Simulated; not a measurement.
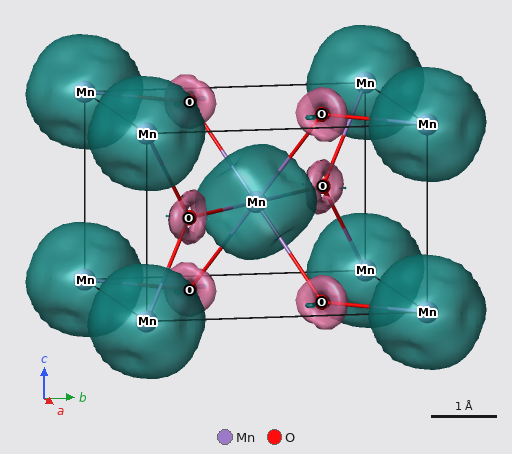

Figure. MnO₂. Isosurfaces of the spin density (up minus down) at +0.2 (teal) and −0.2 e/Å³ (pink), seen slightly off an axis. Sticks mark near contacts.

Space group P4₂/mnm; Hubbard U of 3.9 eV on Mn d only; spin-polarised.

These are results of an electronic-structure code, DFT PBE+U, scalar-relativistic, plane waves, PAW, not measurements.

In a PAW calculation such maps are meaningful between the atoms, not at the nuclei.

```yaml
crystal:
  lattice:
    - [4.45573, 0.00000, 0.00000]
    - [0.00000, 4.45573, 0.00000]
    - [0.00000, 0.00000, 2.94336]
  atoms:
    - { symbol: Mn, position: [0.00000, 0.00000, 0.00000] }
    - { symbol: Mn, position: [0.50000, 0.50000, 0.50000] }
    - { symbol: O, position: [0.30609, 0.30609, 0.00000] }
    - { symbol: O, position: [0.19391, 0.80609, 0.50000] }
    - { symbol: O, position: [0.69391, 0.69391, 0.00000] }
    - { symbol: O, position: [0.80609, 0.19391, 0.50000] }
```

> Describe the spin distribution.

The largest spin moments sit on Mn: +2.8 μB (×2) in one cell of 6 atoms, with smaller moments on other sites: O (up to −0.09 μB): parallel main moments (a ferromagnetic arrangement) in this solution. The cell of the calculation (6 atoms) carries 6.1 μB of net spin moment.

Time and hardware: a run of the PBE+U cell relaxation behind this (6 atoms in its input) took 2.6 min (wall time) on one thread of Arm Neoverse V1, with a peak memory of 0.73 GiB. The command was `dft run input.yaml --threads 1 --pin off --max-ram 2560MiB --backend cpu --events-out ev --progress --plain --runs-dir out`. The host was shared, and the program was a development build.
